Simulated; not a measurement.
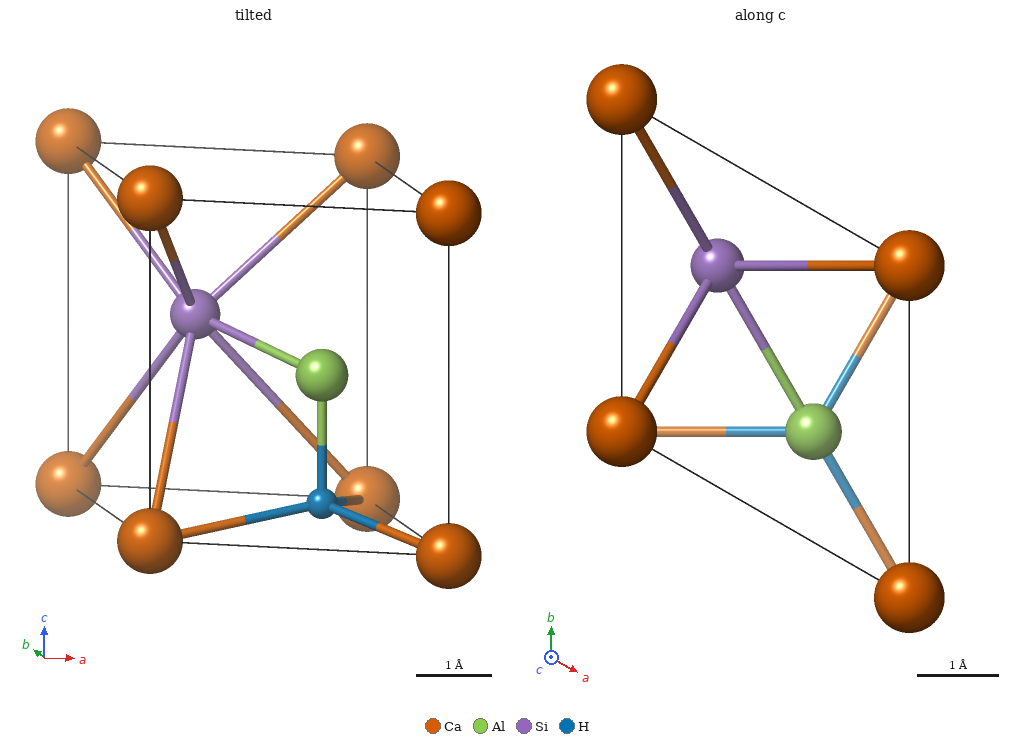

An orthographic ball-and-stick view of the structure, slightly off an axis and along the c axis. The frame is the conventional unit cell; atoms at its boundary are shown with their periodic copies.

**Find the formula by counting the atoms in the cell.**

CaAlSiH. The cell holds 1 Ca, 1 Al, 1 Si, 1 H, counting shared atoms by their share.

**Give the space group.**

P3m1 (No. 156), with Ca on 1a, Al on 1c, Si on 1b and H on 1c.

**Describe the bonded network.**

With all bonds counted the structure is a three-dimensional framework. Leaving out the bonds to Ca, what remains is AlSiH layers parallel to (001).

It derives from a structure listed in the Materials Project. This is the structure after a relaxation with the program, DFT, PBE, plane waves, PAW.

Run time: the PBE relaxation behind this (4 atoms in its input) took 13 s on 2 threads of Arm Neoverse N1, with a peak memory of 0.36 GiB. The host was shared, so the time is rough. The program was a development build.
